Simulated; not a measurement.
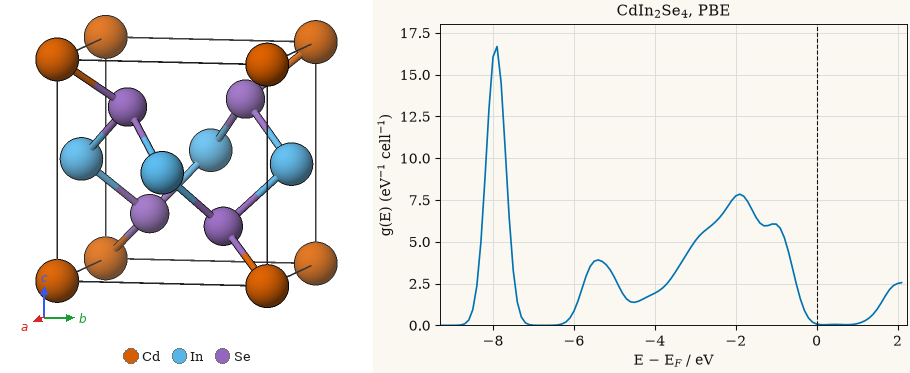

Density of states of CdIn2Se4, space group P-42m (No. 111), 7 atoms in the cell, relaxed with r2SCAN (a = 5.835 Å, c = 6.030 Å (tetragonal axes)), beside the structure. Computed with an electronic-structure code: PBE, built-in PAW set, no spin polarisation, no spin-orbit coupling, 4×4×4 k mesh, 420 eV cutoff. Energies are counted from the Fermi level. The DOS curve is built from the levels of the k mesh with Gaussians 0.55 eV wide, which also blur the band edges; ripples of that width can come from the mesh.

There is a gap; over the k points computed it is 0.94 eV (direct to within 0.02 eV). Within the window shown, the tallest peak of the filled states lies 7.4 eV under the valence-band top, at about 17 states per eV and cell.

Spin-orbit coupling is left out, which matters for In and Se. LDA, GGA and most meta-GGA functionals understate gaps. The cell comes from a database of computed structures, and whether it is the stable form of this composition wasn't checked.

Timing: the PBE band structure behind this (7 atoms in its input) took 22 s of wall time on 4 threads of Arm Neoverse V1. Launch command: `dft run input.yaml --threads 4 --pin off --max-ram 5529MiB --backend cpu --events-out ev --progress --plain --runs-dir out`. The host was shared, and the program was a development build.
